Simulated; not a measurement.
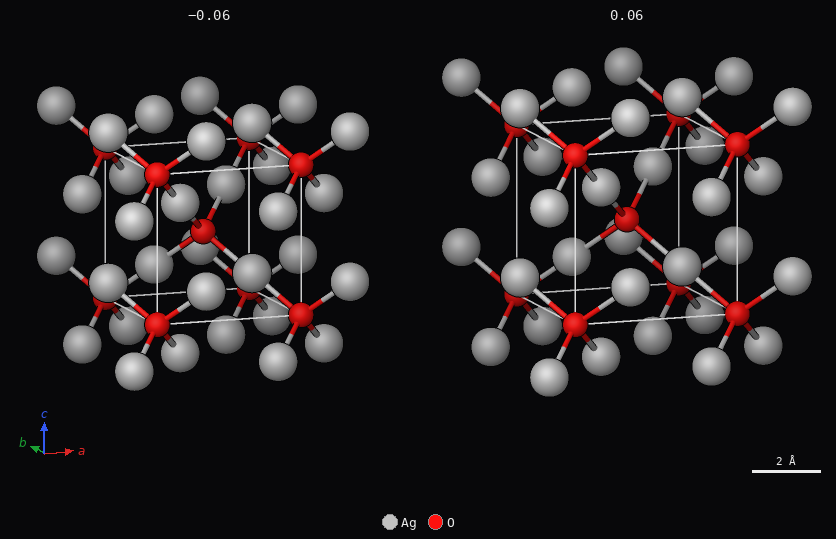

A crystal of Ag2O (set up in Pn-3m), under equal strain along all axes (cell held, atoms fixed by symmetry), with energies (extrapolated to zero smearing) counted from the relaxed crystal, which is the row at zero. The picture shows the first and the last member. A ball-and-stick model of the cell of the calculation, seen slightly off an axis.

Computed with an electronic-structure code: DFT PBE, scalar-relativistic, plane waves, PAW. (plane-wave cutoff 420 eV; k-point mesh 8 × 8 × 8; occupations gaussian; smearing width 0.1 eV; no spin polarisation)

```tsv
strain	energy (meV/atom)	a (Å)
−0.06	171.26	4.523
−0.04	?	?
−0.02	15.92	4.716
0.0	0.00	4.812
0.02	13.45	4.908
0.04	49.56	5.005
0.06	102.99	5.101
```

One row is withheld. What does the calculation give there?

Answer. A parabola through three neighbouring rows (−0.06, −0.02, 0.0) gives, with Lagrange weights, (0.3333)(171.26) + (1.0000)(15.92) + (−0.3333)(0.00) = 73.00 meV/atom. The calculation gives 69.58 meV/atom (a = 4.620 Å). The estimate is 3.42 meV/atom too high. From the first member to the last: Ag–O 1.959 → 2.209 Å.

The whole series:

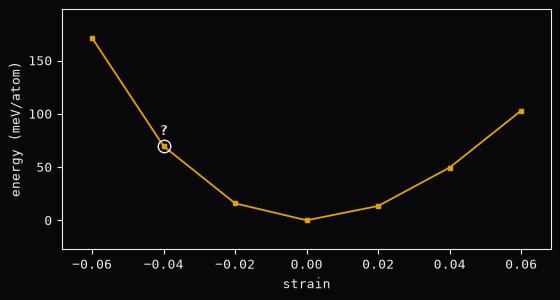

Run times: 7 of the runs behind this (PBE single point; inputs of 6 atoms) took 5.8 to 14 s of wall time each (median 7.9 s), on one thread of Arm Neoverse V2. Launch command: `dft run input.yaml --threads 1 --pin off --max-ram 2560MiB --backend cpu --events-out ev --progress --plain --runs-dir out`. The hosts were shared, so the times are rough. The program was a development build.
